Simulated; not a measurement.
```yaml
crystal:
  lattice:
    - [2.91650, 0.00000, 0.00000]
    - [-1.45825, 2.52577, 0.00000]
    - [0.00000, 0.00000, 14.71492]
  atoms:
    - { symbol: Li, position: [0.00000, 0.00000, 0.00000] }
    - { symbol: Li, position: [0.66667, 0.33333, 0.33333] }
    - { symbol: Li, position: [0.33333, 0.66667, 0.66667] }
    - { symbol: Co, position: [0.33333, 0.66667, 0.16667] }
    - { symbol: Co, position: [0.00000, 0.00000, 0.50000] }
    - { symbol: Co, position: [0.66667, 0.33333, 0.83333] }
    - { symbol: O, position: [0.00000, 0.00000, 0.23548] }
    - { symbol: O, position: [0.66667, 0.33333, 0.56881] }
    - { symbol: O, position: [0.33333, 0.66667, 0.90214] }
    - { symbol: O, position: [0.66667, 0.33333, 0.09786] }
    - { symbol: O, position: [0.33333, 0.66667, 0.43119] }
    - { symbol: O, position: [0.00000, 0.00000, 0.76452] }
```

Space group R-3m; changed on purpose from its base cell (volume × 1.10, shape and atoms relaxed); computed pressure about −11 GPa in this cell; computed without spin polarisation.

Method: DFT PBE, scalar-relativistic, plane waves, PAW.

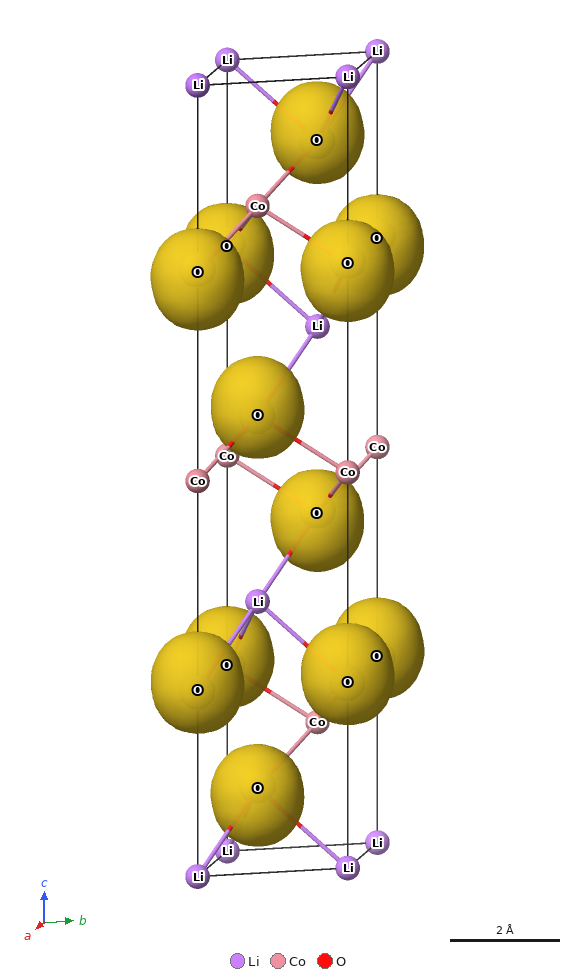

LiCoO₂. Isosurface of the ELF at 0.65 (yellow), seen slightly off an axis. Core shells and regions of very low density are left out. Sticks mark near contacts.

In a PAW calculation such maps are meaningful between the atoms, not at the nuclei.

Q: Describe the localisation domains.

A: The surface consists of six regions wrapped around O (the valence shell of each), counted in one cell of 12 atoms. Any copies at cell faces, edges or corners count once. Profiles from the grid: Co–O (1.96 Å): the ELF peaks at about 0.85 in the valence shell of O, 0.7 Å from its nucleus, and is about 0.25 at the midpoint (no localised pair shows between them). Li–O (2.22 Å): the ELF peaks at about 0.85 in the valence shell of O, 0.6 Å from its nucleus, and falls to about 0 next to Li (a largely ionic contact).

The PBE fixed-volume relaxation behind this (4 atoms in its input) took 40 s of wall time on one thread of Arm Neoverse V1, with a peak memory of 0.41 GiB. Command: `dft run input.yaml --threads 1 --pin off --max-ram 2560MiB --backend cpu --events-out ev --progress --plain --runs-dir out`. The host was shared with other jobs. The program was a development build.
